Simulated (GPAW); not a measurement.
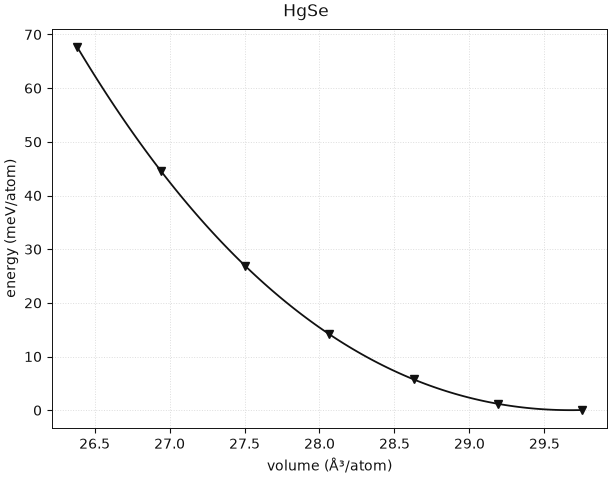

The picture above shows the energy against volume for HgSe, space group F-43m (No. 216).

The given structure:
```xyz
2
Lattice="0.0000 3.0390 3.0390 3.0390 0.0000 3.0390 3.0390 3.0390 0.0000" Properties=species:S:1:pos:R:3 pbc="T T T"
Hg    0.0000    0.0000    0.0000
Se    4.5585    4.5585    4.5585
```

Computed with GPAW 26.7.0: PAW DFT in plane waves, on a grid or in atomic orbitals, no spin polarisation; energies at scaled volumes of the given cell, shape and fractions fixed, counted from the fit's minimum, third-order Birch-Murnaghan fit. Level: BLYP with D3.

| setting | value |
| --- | --- |
| k mesh | 6×6×6 |
| occupations | Fermi–Dirac |
| smearing width | 0.05 eV |
| potentials | PAW data sets made by gpaw setup for the functional |
| wave cutoff | 600 eV |
| program settings | basis pw |

This calculation gives: equilibrium volume 29.68 Å³/atom and bulk modulus 45.9 GPa.

Now Hg is replaced by Cd on all its sites, which gives CdSe in the same structure. Predict the effect.

The equilibrium volume falls from 29.68 to 28.64 Å³/atom (−3.5 %) and the bulk modulus rises from 45.9 to 49.9 GPa (+8.7 %).

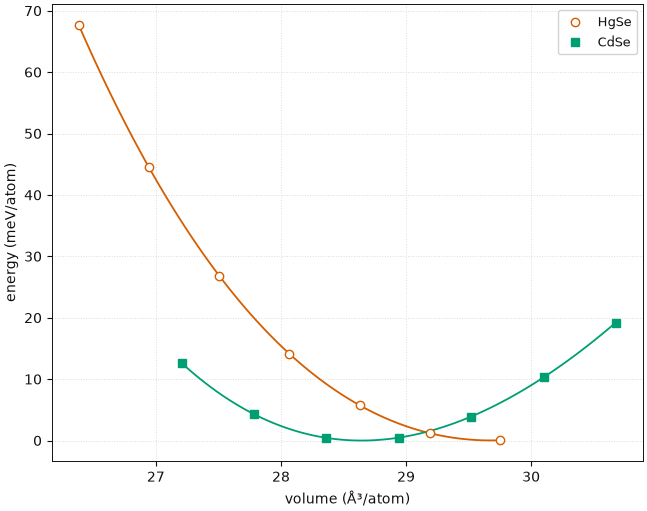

The two results together.

For HgSe, limits of the calculation: the fit and the printed pressures may not fully agree, or the minimum may lie near the end of the range; spin-orbit coupling left out, heavy elements.

V0 and the bulk modulus come from third-order Birch–Murnaghan fits.

Of two timed runs behind this (BLYP+D3 equation of state; inputs of 2 atoms), the shorter took 55 s of wall time and the longer 74 s, on one thread of Arm Neoverse V1 or Arm Neoverse V2. The hosts were shared with other jobs.
